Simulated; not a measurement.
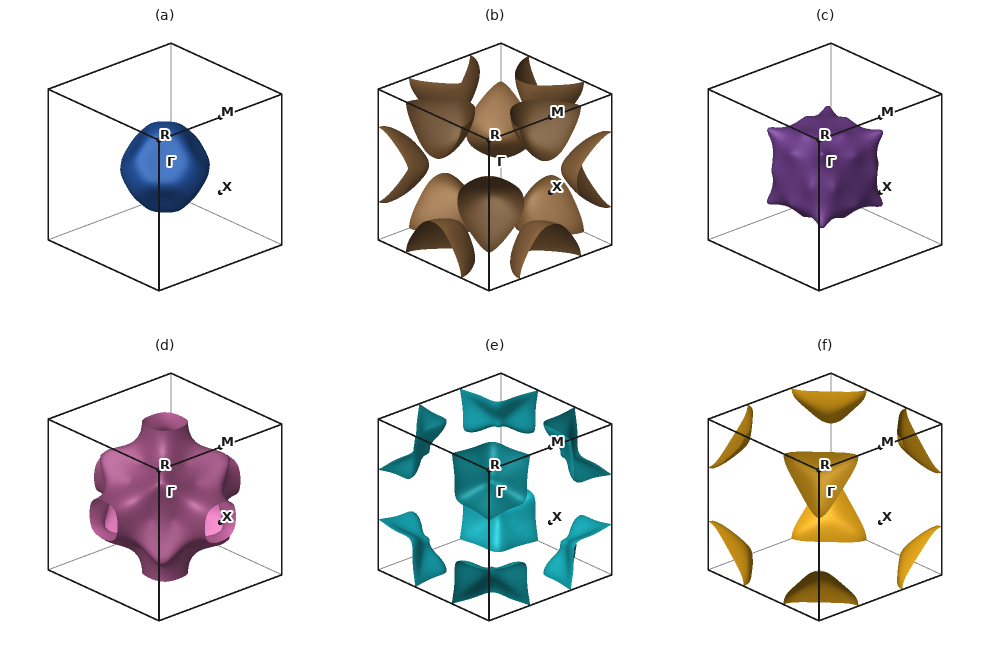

A computed Fermi surface in the first Brillouin zone. Each panel holds one band. The brighter face of a sheet looks towards empty states.

**Which lattice has this zone with these labels?**

Simple cubic.

**What do the sheets look like?**

Panel (a): one hole pocket centred at Γ (7.6 % of the zone).
Panel (b): three electron pockets centred at M (each 7.4 % of the zone).
Panel (c): one hole pocket centred at Γ (13 % of the zone).
Panel (d): an open network that joins neighbouring zones in all directions (the band is filled at R and M and empty at Γ and X).
Panel (e): one electron pocket centred at R (18 % of the zone).
Panel (f): one electron pocket centred at R (10 % of the zone).
A pocket cut by a face of the zone is counted once with the part on the opposite face.

The surface was computed for Mn3GaC in space group Pm-3m; other compounds with the same structure and electron count can look alike.

Theory: DFT LDA, scalar-relativistic, plane waves, PAW; levels and slopes on a dense k mesh at the converged density. Collinear spin polarisation. Mesh 28×28×28, interpolated with the band slopes. Cell and positions as given, without relaxation (residual pressure −26 GPa). Sheets, masses and frequencies are those of this strained cell.

The run ends with a net moment of 4.3 μB a cell, the order reached from its starting moments, not necessarily the lowest. Necks and pockets thinner than about two mesh steps aren't resolved, so separate pockets may in truth be joined.

Timing: the run behind this (5 atoms in its input) took 2.4 min of wall time on 2 threads of Arm Neoverse N1, with a peak memory of 1.4 GiB. The command was `dft run input.yaml --threads 2 --pin off --max-ram 5120MiB --backend cpu --events-out ev --progress --plain --runs-dir out`. The host was shared, and the program was a development build.
